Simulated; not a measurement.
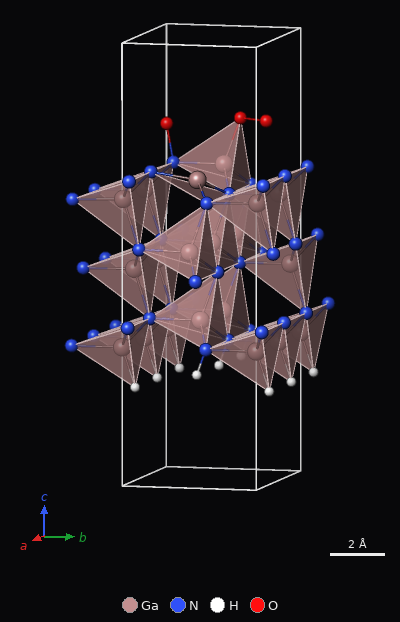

The structure (polyhedral view of the cell of the calculation, with the vacuum cut short, seen slightly off an axis; polyhedra are completed across the faces of the cell). An atom can appear more than once, as a periodic image.

## Single-point calculation, with input and output: Ga12H4N12O3 (part 1 of 2)

- system: Ga12H4N12O3 (slab, 31 atoms in the cell)
- method: DFT PBE+D3(BJ), scalar-relativistic, plane waves, PAW, no spin polarisation

The structure derives from an entry of the Crystallography Open Database. It belongs to a series of runs on one base structure; here: the whole at its places in the relaxed adsorbed structure.

## What the program printed
```
Engine: dft, aarch64-unknown-linux-gnu
Pseudopotentials: kind: paw
Pseudopotential: Ga, paw, valence charge 13, recommended cutoff 420 eV (normal), Ga.paw
Pseudopotential: N, paw, valence charge 5, recommended cutoff 420 eV (normal), N.paw
Pseudopotential: H, paw, valence charge 1, recommended cutoff 420 eV (normal), H.paw
Pseudopotential: O, paw, valence charge 6, recommended cutoff 420 eV (normal), O.paw
Functional definition: PBE
  parameter kappa = 0.804
  parameter beta = 0.06672455060314922
  exchange = pbe_x(kappa = kappa, mu = beta*pi^2/3)
  correlation = pbe_c(beta = beta)
Crystal: 31 atoms, lattice volume = 863.217 Å³
Basis set: ecut = 420 eV, 16891 PW (Γ), exchange–correlation on 90×72×360 points (8 copies of the dense FFT grid, shifted against one another)
Bands: 150, of which v1, the nominal top of the filled ones, is band 119 counted from 1 (118 counted from 0)
Symmetry: 1 space group operations
Space group: P1 (ITA 1), of the structure as read, at distance tolerance 9.5e-5 Å
k-points: 5 of 9 (time reversal used)
Non-local potential: Ga, projectors of the file, l = 0: 2, l = 1: 2, l = 2: 3, l = 3: 1
Non-local potential: N, projectors of the file, l = 0: 2, l = 1: 2, l = 2: 1
Non-local potential: H, projectors of the file, l = 0: 2, l = 1: 1
Non-local potential: O, projectors of the file, l = 0: 2, l = 1: 2, l = 2: 1
PAW form: soft (Blöchl's): semilocal exchange-correlation on the pseudo side does not see the compensation charge
PAW one-centre angular grid: Ga, 590 points (default); XC on 64 Gauss nodes
PAW one-centre angular grid: N, 110 points (default); XC on 64 Gauss nodes
PAW one-centre angular grid: H, 110 points (default); XC on 64 Gauss nodes
PAW one-centre angular grid: O, 110 points (default); XC on 64 Gauss nodes
Initial density: superposition of atomic densities (neutral atoms: chi_scale 0, normalization atom), corrected by the library's trained network
Initial wavefunctions: pseudopotential atomic-orbital guess
Functional: x = pbe(κ = 0.804, μ = 0.2195149727645171), c = pbe(β = 0.06672455060314922)
SCF iter   1: F=—  HF=-51775.727696 eV  |F-HF|=—  |Δ(HF+E_count)|=         —  Δρ=3.50e-3  dr2=2.10e-1  ethr=1.77e-3  p=-0.295 e·Å  D=-6.19e-2 V/Å  ΔV_dip=1.60 eV  dr2_dipole=1.60e-3  V_vac-E_F(+/−)=6.03/4.43 eV  ⟨swp⟩=6.6  Hψ=3069  notcnv=0  defer=87
efield: sawtooth ramp at fractional position 0.9747 (placed from the atoms, in the widest stretch of the axis that holds none; the zero of the levels goes with the place), width 0.0400; the density the first Hamiltonian is built on has a dipole p = -0.295 e·Å; the dipole correction subtracts the counter field D = -6.19e-2 V/Å, which shifts the + side's vacuum level by +1.60 eV against the − side's; the planar-averaged density in the ramp window peaks in size at 9.1e-6 e/Å³
preconditioner: auto → Resta (q_TF=auto, 2.201 Å⁻¹)  ε∞=2.5  [insulator: Δε(μ)=2.176 eV  Ē_g=16.093 eV  σ=0.050 eV  W_gap=1.00  n_scr=152 (ndim 8)  ℏωp=19.5 eV  f_vac=0.594  D(μ)=0.00/eV (n_scr^D=0)  ε∞_Penn≈2.5  vacuum switching on, ρ_ref=1.9e-2 e/Å³]
SCF iter   2: F=—  HF=-51775.699218 eV  |F-HF|=—  |Δ(HF+E_count)|=   2.85e-2  Δρ=2.07e-3  dr2=2.36e-2  ethr=8.83e-5  p=-0.320 e·Å  D=-6.71e-2 V/Å  ΔV_dip=1.74 eV  dr2_dipole=4.19e-4  V_vac-E_F(+/−)=6.32/4.58 eV  ⟨swp⟩=2.6  Hψ=1128  notcnv=0  defer=120
SCF iter   3: F=—  HF=-51775.696936 eV  |F-HF|=—  |Δ(HF+E_count)|=   2.28e-3  Δρ=8.50e-4  dr2=4.52e-3  ethr=9.93e-6  p=-0.304 e·Å  D=-6.37e-2 V/Å  ΔV_dip=1.65 eV  dr2_dipole=1.46e-4  V_vac-E_F(+/−)=6.28/4.63 eV  ⟨swp⟩=2.0  Hψ=1259  notcnv=0  defer=120
SCF iter   4: F=—  HF=-51775.697195 eV  |F-HF|=—  |Δ(HF+E_count)|=   2.59e-4  Δρ=4.36e-4  dr2=1.34e-3  ethr=1.90e-6  p=-0.310 e·Å  D=-6.49e-2 V/Å  ΔV_dip=1.68 eV  dr2_dipole=4.71e-6  V_vac-E_F(+/−)=6.30/4.61 eV  ⟨swp⟩=3.0  Hψ=1245  notcnv=0  defer=120
SCF iter   5: F=—  HF=-51775.697265 eV  |F-HF|=—  |Δ(HF+E_count)|=   6.95e-5  Δρ=1.32e-4  dr2=9.95e-5  ethr=5.63e-7  p=-0.308 e·Å  D=-6.46e-2 V/Å  ΔV_dip=1.68 eV  dr2_dipole=2.18e-7  V_vac-E_F(+/−)=6.30/4.62 eV  ⟨swp⟩=2.2  Hψ=1232  notcnv=0  defer=120
SCF iter   6: F=—  HF=-51775.697277 eV  |F-HF|=—  |Δ(HF+E_count)|=   1.22e-5  Δρ=4.40e-5  dr2=1.37e-5  ethr=4.18e-8  p=-0.308 e·Å  D=-6.45e-2 V/Å  ΔV_dip=1.67 eV  dr2_dipole=5.73e-12  V_vac-E_F(+/−)=6.30/4.63 eV  ⟨swp⟩=2.0  Hψ=1345  notcnv=0  defer=120
SCF iter   7: F=—  HF=-51775.697284 eV  |F-HF|=—  |Δ(HF+E_count)|=   7.27e-6  Δρ=2.24e-5  dr2=3.74e-6  ethr=5.75e-9  p=-0.307 e·Å  D=-6.44e-2 V/Å  ΔV_dip=1.67 eV  dr2_dipole=1.73e-9  V_vac-E_F(+/−)=6.30/4.63 eV  ⟨swp⟩=3.0  Hψ=1231  notcnv=0  defer=120
SCF iter   8: F=—  HF=-51775.697285 eV  |F-HF|=—  |Δ(HF+E_count)|=   1.08e-6  Δρ=6.94e-6  dr2=3.22e-7  ethr=1.57e-9  p=-0.307 e·Å  D=-6.44e-2 V/Å  ΔV_dip=1.67 eV  dr2_dipole=2.23e-9  V_vac-E_F(+/−)=6.30/4.63 eV  ⟨swp⟩=3.0  Hψ=1233  notcnv=0  defer=120
SCF iter   9: F=-51775.697286 eV  HF=-51775.697286 eV  |F-HF|=3.85e-8  |Δ(HF+E_count)|=   4.27e-7  Δρ=2.80e-6  dr2=6.02e-8  ethr=4.20e-11  p=-0.307 e·Å  D=-6.44e-2 V/Å  ΔV_dip=1.67 eV  dr2_dipole=5.18e-10  V_vac-E_F(+/−)=6.30/4.63 eV  ⟨swp⟩=19.8  Hψ=4606  notcnv=0
SCF 1 converged in 9 iterations: F = -51775.697286 eV  dr2 = 6.02e-8
  greatest PAW one-centre occupation: 0.996 electrons in one spin orbital (limit 2), on the Ga atom at site 20 (counted from 0), in its partial waves of l = 2
SCF converged after 9 iterations
Free energy (F): -51775.697286 eV
Harris-Foulkes:  -51775.697286 eV  (|F-HF|=3.85e-8)
Internal energy: -51775.697286 eV  (E = F + TS)
E sigma→0 (E₀):  -51775.697286 eV
Fermi energy:    0.226074 eV
Dipole field:    D = -0.064415 V/Å  (p = -0.307289 e·Å, saw-weighted, corrected)
Work function:   Φ+ = 6.2974 eV   Φ− = 4.6275 eV
Levels:          The Fermi level and band energies are counted from a zero that moves with the ramp; work functions are not
--- Per-component energies (eV) ---
  E_band       = -2570.975819
  E_kinetic    = 3532.039218
  E_local      = -305290.648558  (includes V_loc(G=0)·N_el)
  E_nonlocal   = 5839.392552
  E_hartree    = 150310.858484
  E_xc         = -1796.653219
  E_vxc        = -1929.474424  (∫ρ·V_xc dr)
  E_paw        = -25912.414114  (= ΣΔE_a)
  E_vpaw       = -5346.394404  (= ΣTr[D̂ρ^β])
  E_aug_tail   = 0.002478  (compensation charges beyond the density's cutoff)
  E_efield     = 0.009897  (sawtooth field / dipole correction)
  E_vefield    = 2.389522  (∫n·V_field dr)
  E_ewald      = 121546.794457
  E_disp       = -5.078481  (pairwise vdW)
  E_smearing   = -0.000000  (= −TS)
  E_closure    = 0.000000  (closes the sum)
  Σ components = -51775.697286   (vs F -51775.697286, Δ=0.00e0)
--- Forces (eV/Å), atoms counted from 1 ---
  atom   1  Ga    -0.00515889     0.58174281    -0.93084242
  atom   2  Ga     0.00476723     0.57747973    -0.91786935
  atom   3  N     -0.00272672    -0.04479920     0.53066732
  atom   4  N      0.00376947    -0.04423112     0.53116547
  atom   5  Ga     0.00282610    -0.47151152    -0.16836609
  atom   6  Ga     0.00065666    -0.51204530    -0.23753359
  atom   7  N     -0.01755349    -0.04609999     0.66556146
  atom   8  N      0.01180146    -0.03999993     0.52782894
  atom   9  Ga     0.00143626    -0.00209536     0.00070394
  atom  10  Ga     0.00077375    -0.00128682     0.00016949
  atom  11  N     -0.00465669    -0.00080434    -0.00064523
  atom  12  N      0.00227450    -0.00115919     0.00202949
  atom  13  Ga     0.00342978     0.00369194     0.00114515
  atom  14  Ga    -0.00070883    -0.00058489    -0.00786091
  atom  15  N     -0.00209825     0.00077024     0.00096789
  atom  16  N      0.00032547     0.00024485    -0.00158578
  atom  17  Ga    -0.00102586    -0.00392037    -0.00450912
  atom  18  Ga    -0.00377743    -0.00313655     0.00569414
  atom  19  N     -0.00227155    -0.00244559    -0.00493111
  atom  20  N     -0.00073282     0.00356630     0.00668810
  atom  21  Ga    -0.00219026     0.00801376    -0.00021957
  atom  22  Ga     0.01076176     0.00330171    -0.00354813
  atom  23  N      0.00953246    -0.00617374     0.00137286
  atom  24  N      0.00013933    -0.00433157    -0.00003097
  atom  25  H      0.00033760    -0.00054906     0.00097840
  atom  26  H     -0.00015957    -0.00030572     0.00162444
  atom  27  H     -0.00142643     0.00051360     0.00181768
  atom  28  H      0.00147405     0.00059973    -0.00064248
  atom  29  O     -0.00309826     0.00261264     0.00477833
  atom  30  O     -0.00501342    -0.00176421    -0.01064596
  atom  31  O     -0.00162656     0.00476709     0.00603213
  max |Σ_I F_I| component: 8.08e-5 eV/Å
--- Band table (eV; the first three rows and the last of 5) ---
  k-point 0: bands = ["-24.3045", "-20.4197", "-17.0528", "-16.8020", "-16.6233", "-16.5092", "-16.3021", "-16.2230", "-16.1321", "-16.0134", "-15.9252", "-15.8728", "-15.8198", "-15.8167", "-14.8452", "-14.7430", "-14.7358", "-14.6818", "-14.6375", "-14.5794", "-14.5539", "-14.5317", "-14.5250", "-14.5220", "-14.5157", "-14.5031", "-14.4898", "-14.4827", "-14.4791", "-14.4181", "-14.4087", "-14.4067", "-14.3994", "-14.3936", "-14.3720", "-14.3665", "-14.3652", "-14.3413", "-14.3179", "-14.3131", "-14.2879", "-14.2842", "-14.2628", "-14.2449", "-14.2436", "-14.2226", "-14.2057", "-14.1902", "-14.1701", "-14.1653", "-14.1348", "-14.1313", "-14.1249", "-14.1152", "-14.0810", "-14.0661", "-14.0176", "-14.0028", "-13.9894", "-13.9657", "-13.9338", "-13.9149", "-13.8944", "-13.8629", "-13.8544", "-13.4933", "-13.4548", "-13.1405", "-13.1049", "-12.8276", "-12.6966", "-12.3527", "-12.3090", "-12.2647", "-12.1371", "-8.3872", "-7.8850", "-7.6423", "-7.4957", "-7.4401", "-7.2412", "-7.1497", "-6.9050", "-6.6486", "-6.6120", "-6.4728", "-6.0738", "-6.0292", "-5.6177", "-5.4513", "-5.2741", "-5.1984", "-5.1452", "-4.7303", "-4.6070", "-4.3563", "-4.2046", "-3.9891", "-3.8902", "-3.6415", "-3.2596", "-3.1962", "-3.0960", "-3.0219", "-2.8367", "-2.6707", "-2.5652", "-2.4966", "-2.2293", "-2.0716", "-1.9263", "-1.8129", "-1.7896", "-1.5757", "-1.4119", "-1.2876", "-1.1786", "-0.9241", "-0.8084", "1.2606", "2.5874", "2.9144", "3.3009", "3.5450", "3.9778", "4.1265", "4.3463", "4.4443", "4.5951", "4.6753", "4.7713", "4.8140", "4.8988", "4.9968", "5.0946", "5.2553", "5.3837", "5.5967", "6.0624", "6.1617", "6.3027", "6.4103", "6.5570", "6.6586", "6.7269", "6.9252", "6.9972", "7.1799", "7.3727", "7.4830"]
```

Cost: the PBE+D3(BJ) single point behind this (31 atoms in its input) took 31 s (wall time) on 4 threads of Arm Neoverse V2, with a peak memory of 2.6 GiB. The command was `dft run input.yaml --threads 4 --pin off --max-ram 10240MiB --backend cpu --events-out ev --progress --plain --runs-dir out`. The host was shared, and the program was a development build.
